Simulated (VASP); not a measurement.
O

Input

```
ALGO = Fast
EDIFF = 1E-6
ENCUT = 520
GGA = PS
ISIF = 2
ISMEAR = 0
LASPH = True
LCHARG = True
LELF = True
LREAL = False
LVHAR = True
LWAVE = False
NBANDS = 13
NELM = 100
PREC = Accurate
SIGMA = 0.1
```

Run with:

```sh
cat potpaw_PBE.64/O/POTCAR > POTCAR
mpirun -np 1 vasp_std > vasp.out
```

Below, planes, directions and counts refer to the conventional cell (a = 4.65 Å, b = 4.65 Å, c = 4.65 Å, α = 90.00°, β = 90.00°, γ = 90.00°).

Space group Fd-3m; changed on purpose from its base cell (Se replaced by O, lengths x 0.730, strained and moved within the space group); computed pressure about −18 GPa in this cell.

The calculation used VASP, Kohn-Sham DFT of a periodic cell, PBEsol, VASP PAW PBE potentials, recommended.

Question: Predict the valence pseudo-density and electron localisation function between the atoms.

Answer: O–O (2.01 Å): ρ is about 0.46 e/Å³ halfway; the ELF peaks at about 0.85 in the valence shell of O, 0.6 Å from its nucleus, and drops to about 0.20 between the two atoms.

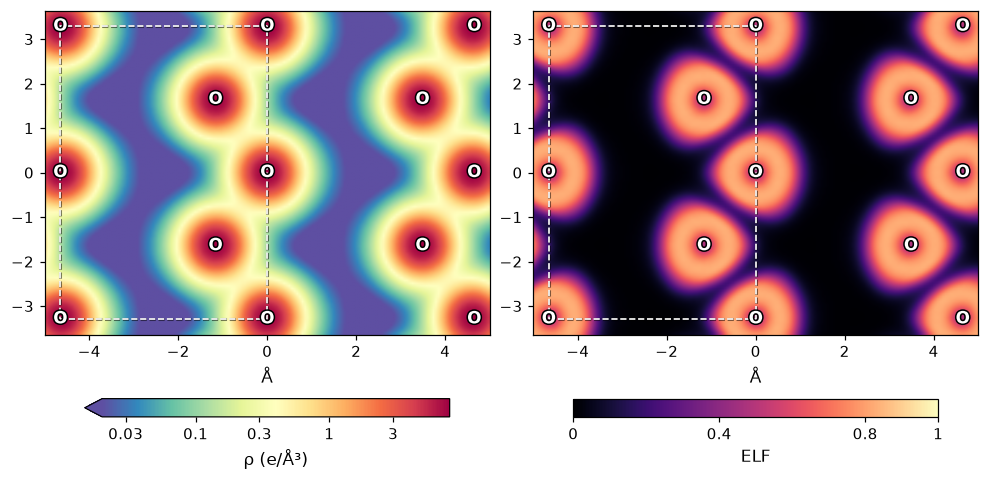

Computed valence pseudo-density and electron localisation function on the (110) plane of the conventional cell, in this order. 

The PBEsol single point behind this (2 atoms in its input) took 20 s of wall time on one MPI rank of Intel Xeon Platinum 8259CL (Skylake/Cascade Lake). The host was shared with other jobs.
